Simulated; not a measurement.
SiC and related structures: several calculations on one system

### Relaxation

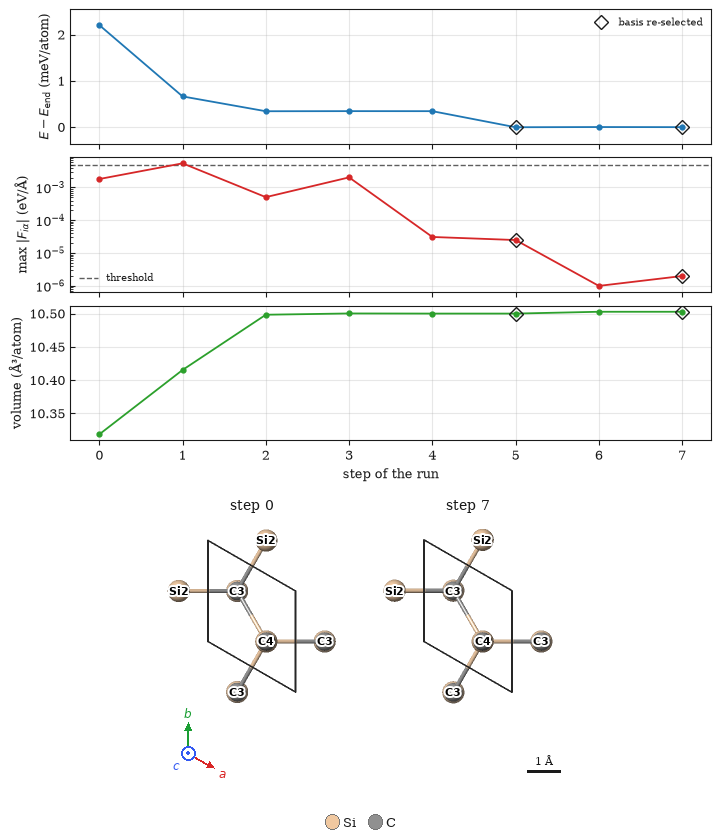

First and last geometry of a relaxation of crystalline SiC (set up in P6_3mc), with the history of the run. A ball-and-stick model of the cell of the calculation, seen along the c axis.

Level of theory: DFT PBE, scalar-relativistic, plane waves, PAW.

Input
```yaml
crystal:
  lattice:
    - [3.0735139282, 0.0, 0.0]
    - [-1.5367569641, 2.6617411407, 0.0]
    - [0.0, 0.0, 5.04524771]
  atoms:
    - { symbol: Si, position: [0.33333333, 0.66666667, 0.4996024] }
    - { symbol: Si, position: [0.66666667, 0.33333333, 0.9996024] }
    - { symbol: C, position: [0.33333333, 0.66666667, 0.8753976] }
    - { symbol: C, position: [0.66666667, 0.33333333, 0.3753976] }
basis:
  ecutwfc: 420
kpoints:
  mp_grid: { grid: [12, 12, 6] }
hamiltonian:
  xc: pbe
scf:
  occupations: { method: gaussian, width: 0.02 }
output:
  forces: true
  stress: true
  eigenvalues: true
relax:
  adjacent_minimum: "off"
  f_tol: 0.005
  max_steps: 80
  cell: { stress_tol: 0.05 }
```

Launched with:
```bash
dft run input.yaml --threads 4 --pin off --max-ram 10240MiB --backend cpu --events-out ev --progress --plain --runs-dir out
```

**Did the run converge, and what did it change?**

It converged. The atoms keep their places relative to the cell (all moves are under 0.005 Å). The volume changes by +1.8 %, with a = b 3.074 → 3.092 Å (+0.6 %), c 5.045 → 5.074 Å (+0.6 %). Some distances before and after: Si1–C4 1.882 → 1.893 Å, Si1–C3 1.896 → 1.907 Å. The space group stays P6_3mc (No. 186). The energy falls by 2.2 meV per atom in 5 accepted moves (7 points after the start). The largest force component goes from 0.0018 to under 0.0001 eV/Å. Pressure: 3.91 GPa at the start and 0.00 GPa at the end. The SCF was repeated twice at an unchanged geometry on a basis and grid sized afresh for the cell, which shifted the energy by 0.3 meV per atom at most.

### Relaxation

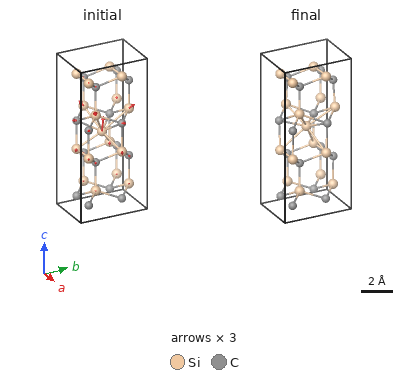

The structure of a defect cell of composition Si17C16 before (left) and after (right) a relaxation, at one scale. The red arrows give the displacements, 3 times their true length.

The picture is a ball-and-stick view of the cell of the calculation (origin shifted), seen slightly off an axis.

Case: Si interstitial, charge +0, atoms relaxed.

Computed with DFT PBE, scalar-relativistic, plane waves, PAW. Settings: plane-wave cutoff 420 eV; k-point mesh 2 × 2 × 2; occupations gaussian; smearing width 0.02 eV; no spin polarisation; atoms relaxed in a fixed cell; force threshold 0.02 eV/Å; at most 60 steps.

Summarise the run.

Answer. Over 10 geometry steps the energy falls by 2.358 eV per cell of the calculation. Largest force component: 5.5 eV/Å at the start, 0.009 eV/Å at the end. The largest move is that of a Si atom, 0.35 Å roughly along +c. Largest moves by element: Si 0.35 Å, C 0.11 Å. The cell doesn't change. Some distances before and after: C–Si 2.469 → 2.821 Å, C–Si 2.462 → 2.766 Å, Si–Si 2.051 → 2.352 Å, C–Si 2.520 → 2.820 Å. Bond angles that change, for instance: C–Si–Si 129.2° → 117.0°, C–Si–Si 128.1° → 117.0°, C–Si–Si 168.1° → 158.2°.

Limits of the set-up: the k-point mesh may be coarse for a cell with partly filled bands; the periodic images lie only 6.2 Å apart, so the values are limited by the cell's size.

### Path

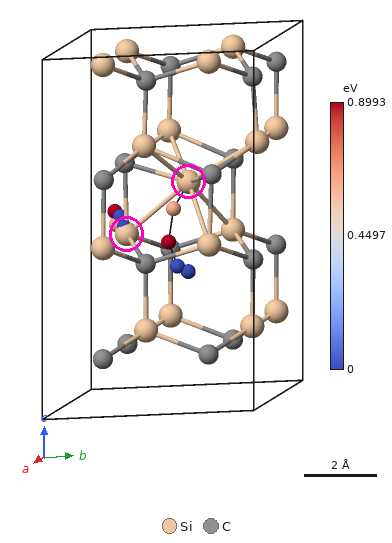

NEB run on a defect cell of composition Si17C16 (33 atoms in the cell). Images are numbered from 0 (start) to 4 (end). The start is drawn whole; smaller spheres mark the moving atoms (Si) in the later images, joined by lines and coloured by the energy of the image relative to the start. The picture is a ball-and-stick view of the simulation cell (origin moved), seen slightly off an axis. The atoms that move most are ringed. Bonds to atoms that aren't drawn are left out.

All numbers below come from DFT PBE, scalar-relativistic, plane waves, PAW. Set-up: plane-wave cutoff 420 eV; k-point mesh 2 × 2 × 2; Gaussian smearing 0.02 eV; 3 movable images; climbing image.

> What moves, how far, and at what cost in energy?

A Si atom travels furthest, 2.54 Å from end to end, along −c, on a path that bends up to 0.56 Å away from the straight line. At the highest image its nearest neighbour (C) is 1.75 Å away, against 1.90 Å at the start, and the surrounding atoms stand up to 0.96 Å off the mean of their end positions. Breaking: 3 Si–Si (2.19–2.29 → 4.03–4.06 Å). Forming: 3 Si–Si (4.38–4.41 → 2.35–2.38 Å). The two ends have the same energy, and the highest point, image 2, lies 0.90 eV above the start. The band converged in 30 iterations. The largest component of the band force went from 12 to 0.047 eV/Å. The climbing image converged on the top of the path. Its curvatures weren't checked.

Limits of the set-up: the periodic images lie only 6.2 Å apart, so the values are limited by the cell's size.

Cost: 7.6 min on 4 threads of Arm Neoverse V1 (shared host), peak memory 1.7 GiB.
